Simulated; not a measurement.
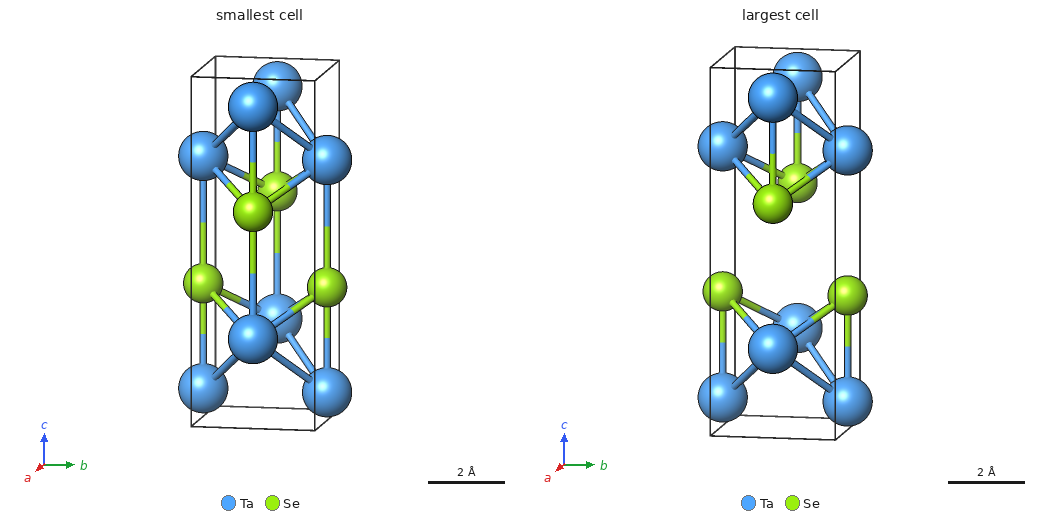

Ta₂Se, space group P4/nmm (No. 129), relaxed (cell and atoms, zero pressure) with four choices of dispersion term on top of PBEsol; the smallest and the largest of the relaxed conventional cells are drawn to one scale (sticks follow a distance rule). The start was a structure as deposited in the Crystallography Open Database.

Alike in all runs: unnamed code; functional PBEsol; potentials built-in PAW; cutoff 420 eV; k mesh 8 × 8 × 3 on the run's cell of 6 atoms; occupations fermi-dirac, width 0.05 eV; no spin polarisation; no spin-orbit coupling. All runs are metallic.

| level | volume (Å³/atom) | a (Å) | c (Å) |
| --- | --- | --- | --- |
| none | 18.48 | 3.356 | 9.844 |
| D4 | ? | ? | ? |
| D3(BJ)-ATM | 17.42 | 3.332 | 9.414 |
| D3(BJ) | 17.24 | 3.327 | 9.348 |

Question: Fill in the row of D4.

Answer: Volume 17.96 Å³/atom; a 3.346 Å; c 9.624 Å. That is between D3(BJ)-ATM and none in volume.

Question: Order the levels by the relaxed volume, smallest first.

Answer: D3(BJ) (17.24 Å³/atom), D3(BJ)-ATM (17.42 Å³/atom), D4 (17.96 Å³/atom), none (18.48 Å³/atom). Rows within a few tenths of a per cent can't be told apart.

Caveat: the plane-wave basis is chosen anew once the cell has moved, so the energies of steps on either side of that aren't comparable; pairwise dispersion terms can overbind metals strongly; spin-orbit coupling is left out, which matters for Ta, if less for volumes and forces than for levels.

Time and hardware: 4 timed runs behind this (inputs of 6 atoms) took 88 s to 1.8 min of wall time each, on 2 threads of Intel Xeon at 2.5 GHz (Skylake/Cascade Lake). For example: PBEsol cell relaxation, 88 s; PBEsol+D3(BJ) cell relaxation, 96 s; PBEsol+D4 cell relaxation, 1.8 min. This isn't a like-for-like benchmark. The hosts were shared, so the times are rough. The program was a development build.
